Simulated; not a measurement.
Bi2Te3 and related structures: several calculations on one system

## 1. Relaxation

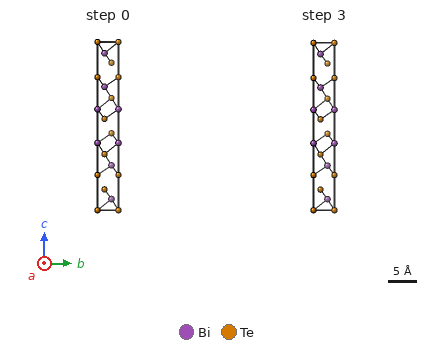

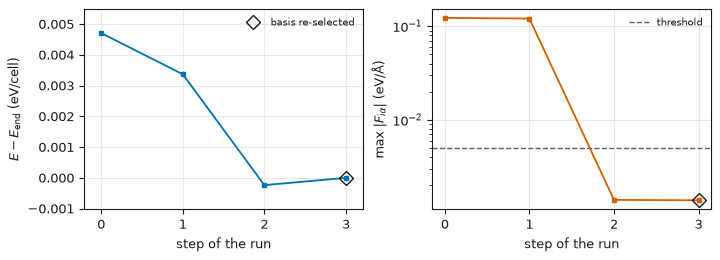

First and last geometry of a relaxation of solid Bi₂Te₃ (set up in R-3m), with the history of the run. The picture is a ball-and-stick view of the conventional cell (3 times the calculation's cell), seen along the a axis. Lengths and directions refer to the drawn axes.

All numbers below come from DFT PBEsol, scalar-relativistic, plane waves, PAW.

Input
```yaml
crystal:
  lattice:
    - [2.1930005584, 1.2661294627, 10.16567]
    - [-2.1930005584, 1.2661294627, 10.16567]
    - [0.0, -2.5322589254, 10.16567]
  atoms:
    - { symbol: Bi, position: [0.4, 0.4, 0.4] }
    - { symbol: Bi, position: [0.6, 0.6, 0.6] }
    - { symbol: Te, position: [0.0, 0.0, 0.0] }
    - { symbol: Te, position: [0.2095, 0.2095, 0.2095] }
    - { symbol: Te, position: [0.7905, 0.7905, 0.7905] }
basis:
  ecutwfc: 420
kpoints:
  mp_grid: { grid: [12, 12, 12] }
hamiltonian:
  xc: pbesol
scf:
  occupations: { method: gaussian, width: 0.01 }
output:
  forces: true
  stress: true
  eigenvalues: true
  write_density: true
  write_potential: true
  elf: true
  volumetric_format: npy
relax:
  adjacent_minimum: "off"
  f_tol: 0.005
  max_steps: 80
  cell: { stress_tol: 0.05 }
```

Launched with:
```bash
dft run input.yaml --threads 1 --pin off --max-ram 2560MiB --backend cpu --events-out ev --progress --plain --runs-dir out
```

Q: Did the run converge, and what did it change?

A: It converged. After 2 accepted moves (3 points after the start) the energy has fallen by 4.7 meV per cell of the calculation. The largest force component goes from 0.12 to 0.0014 eV/Å. Pressure: −0.60 GPa at the start and −0.01 GPa at the end. The SCF was repeated once at an unchanged geometry on a basis and grid sized afresh for the cell, which shifted the energy by 0.2 meV per cell of the calculation at most. The largest moves relative to the cell, 0.015 Å, are those of Te4 and Te5. Te5 goes along −c. Largest moves by element: Te 0.015 Å, Bi 0.005 Å. Cell: a = b 4.386 → 4.381 Å (−0.1 %), c 30.497 → 30.323 Å (−0.6 %). Volume −0.8 %. Some distances before and after: Bi1–Te5 3.074 → 3.061 Å, Bi1–Te3 3.247 → 3.235 Å. The space group stays R-3m (No. 166). Cost: 14 min on 1 thread of Intel(R) Xeon(R) Processor @ 2.50GHz (Skylake/Cascade Lake) (shared host), peak memory 1.2 GiB.

## 2. Relaxation

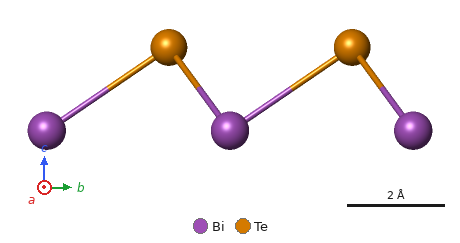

Starting structure of a slab of composition Bi4Te5 (cut from the R-3m phase). The picture is a ball-and-stick view of the atoms within 5.0 Å of the atom that moves most (axes of the 2 × 2 repeat of the cell, outlined in the plane, without the vacuum), seen along the a axis.

Case: (0 0 1) slab, atoms relaxed. The slab is the (0 0 1) face of Bi2Te3.

Theory: DFT PBEsol, scalar-relativistic, plane waves, PAW.

Input
```yaml
crystal:
  lattice:
    - [4.3808388107, 0.0, 0.0]
    - [-2.1904194054, 3.7939177, 0.0]
    - [0.0, 0.0, 31.1830352056]
  atoms:
    - { symbol: Bi, position: [0.3333333333, 0.6666666667, 0.240515394] }
    - { symbol: Te, position: [0.6666666667, 0.3333333333, 0.2957836717] }
    - { symbol: Te, position: [0.0, 0.0, 0.3800732302] }
    - { symbol: Bi, position: [0.3333333333, 0.6666666667, 0.4353415079] }
    - { symbol: Te, position: [0.6666666667, 0.3333333333, 0.5] }
    - { symbol: Bi, position: [0.0, 0.0, 0.5646584921] }
    - { symbol: Te, position: [0.3333333333, 0.6666666667, 0.6199267698] }
    - { symbol: Te, position: [0.6666666667, 0.3333333333, 0.7042163283] }
    - { symbol: Bi, position: [0.0, 0.0, 0.759484606] }
basis:
  ecutwfc: 420
kpoints:
  mp_grid: { grid: [9, 9, 1] }
hamiltonian:
  xc: pbesol
scf:
  occupations: { method: gaussian, width: 0.05 }
output:
  forces: true
  eigenvalues: true
relax:
  adjacent_minimum: "off"
  f_tol: 0.02
  max_steps: 60
efield:
  axis: 3
  dipole_correction: true
  ramp_width: 0.04
```

Run as
```bash
dft run input.yaml --threads 1 --pin off --max-ram 2560MiB --backend cpu --events-out ev --progress --plain --runs-dir out
```

**What does the optimiser find from here?**

The largest moves relative to the structure's centre, 0.40 Å, are those of Bi1 and Bi9. Bi1 goes along the normal (+c). By element the largest moves are Bi 0.40 Å, Te 0.28 Å. The cell stays as it was. Some distances before and after: Bi1–Te2 3.061 → 2.994 Å. Among the angles between lasting bonds that change: Te2–Bi1–Te2 91.4° → 94.0°, Bi1–Te2–Bi1 91.4° → 94.0°. After 5 geometry steps the energy has fallen by 0.146 eV per cell of the calculation. The largest force component goes from 0.61 to 0.0018 eV/Å. Cost: 10 min on 1 thread of Intel(R) Xeon(R) Processor @ 2.50GHz (Skylake/Cascade Lake) (shared host), peak memory 0.88 GiB.

The end point in the same view:

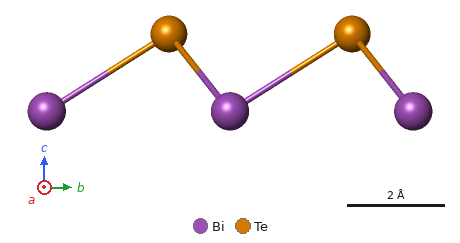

## 3. A change

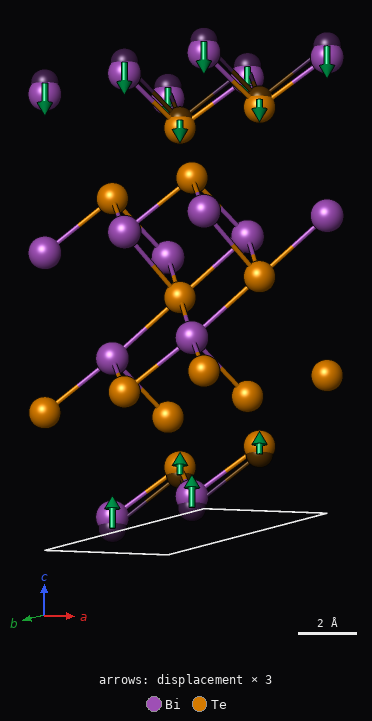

A (0 0 1) slab of Bi$_{2}$Te$_{3}$ as cut from the relaxed bulk, drawn pale, and a changed version of it, drawn solid. The green arrows show how the atoms are displaced, magnified 3 times. A ball-and-stick model of the 1 × 2 repeat of the cell, outlined in the plane, without the vacuum, seen from a free direction.

Level of theory: DFT PBEsol, scalar-relativistic, plane waves, PAW. Settings: plane-wave cutoff 420 eV; occupations gaussian; no spin polarisation. The k-mesh is chosen for each cell (12×12×12, 9×9×1). Smearing widths differ between the runs.

**What was done to the structure, and with what result?**

The atoms of the slab are relaxed at the bulk's in-plane cell. The slab isn't stoichiometric; relaxing it gains 0.072 J/m². The top spacing, between the Bi and Te planes, goes from 1.72 to 1.60 Å (−7.0 %), the bottom one (Bi to Te) from 1.72 to 1.60 Å (−7.0 %). The work function of the top face goes from 3.77 to 3.78 eV. The lattice vectors keep their values. The largest moves relative to the structure's centre, 0.40 Å, are those of Bi atoms. By element the largest moves are Bi 0.40 Å, Te 0.28 Å. Some distances before and after: Bi–Te 3.061 → 2.994 to 3.077 Å, Bi–Te 3.235 → 3.221 Å.
